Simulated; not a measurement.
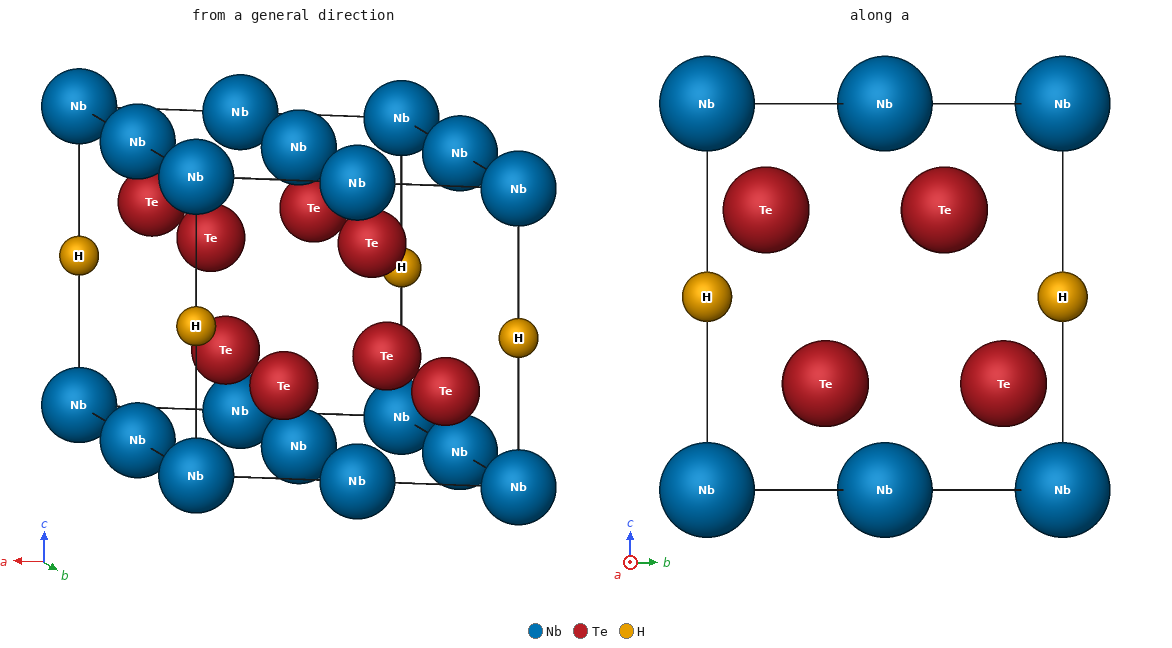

The crystal in a spheres-only representation, seen from a general direction and along the a axis. Atoms at the boundary of the conventional unit cell (the box) are drawn once for each face, edge or corner they touch.

Size of the cell: a = 7.205 Å, b = 7.205 Å, c = 6.781 Å, α = 90.00°, β = 90.00°, γ = 120.00°.

Question: What ratio of elements does the structure have?

Answer: Nb$_{4}$Te$_{8}$H. The cell holds 4 Nb, 8 Te, 1 H, counting shared atoms by their share.

Question: Space group?

Answer: P-3m1 (No. 164), with Nb on 1a, Nb on 3e, Te on 6i, Te on 2d and H on 1b.

The starting point was a structure based on an entry of the Materials Project. The geometry comes from a coarse first relaxation with DFT PBE+D3(BJ), scalar-relativistic, plane waves, PAW.

The PBE+D3(BJ) cell relaxation behind this (13 atoms in its input) needed 91 s on 2 threads of AMD EPYC 7R43 (Zen 3), with a peak memory of 0.88 GiB. The host was shared, and the program was a development build.
